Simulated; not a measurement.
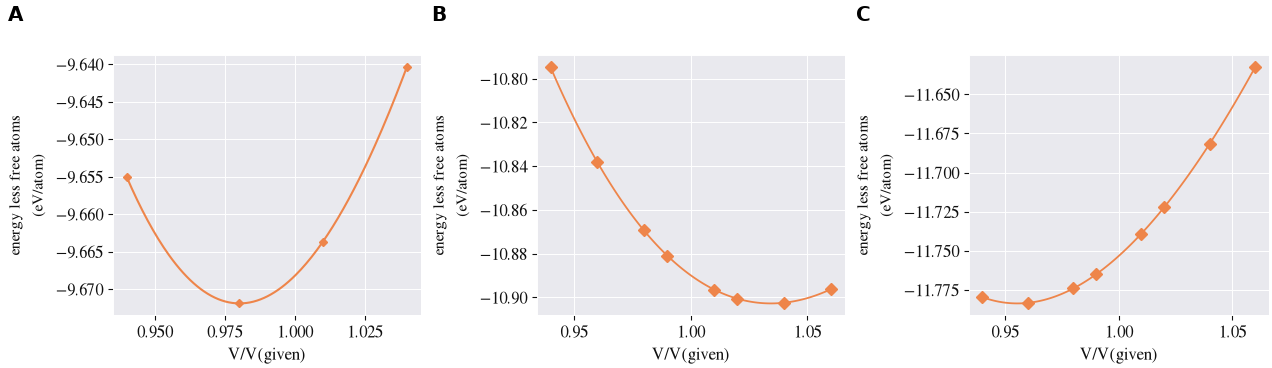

Each panel shows the energy less free atoms against V/V(given) for one of these solids: NbC, Fm-3m (No. 225), 10.6 Å³/atom; W, Fm-3m (No. 225), 16.7 Å³/atom; ZrC, Fm-3m (No. 225), 13.0 Å³/atom.

How it was computed, with an electronic-structure code: periodic Kohn-Sham DFT of a crystal at fixed atoms, scaled to the stated factor times the given cell; pressure positive in compression, energy less spherical unpolarised free atoms. Level: PBEsol.

Q: Match the panels to the solids.

A: A is ZrC (energy less free atoms from −9.6719 eV/atom to −9.6404 eV/atom); B is NbC (energy less free atoms from −10.9024 eV/atom to −10.7948 eV/atom, V0 11.01 Å³/atom, B0 320 GPa); C is W (energy less free atoms from −11.7833 eV/atom to −11.6327 eV/atom, V0 15.99 Å³/atom, B0 302 GPa).

For W, limits of the calculation: no spin-orbit coupling on heavy atoms.

Timing: 20 timed runs behind this needed 9.3 to 21 s of wall time each (median 16 s), on one thread of Intel Xeon Platinum 8488C (Sapphire Rapids). The hosts were shared, so the times are rough. The program was a development build.
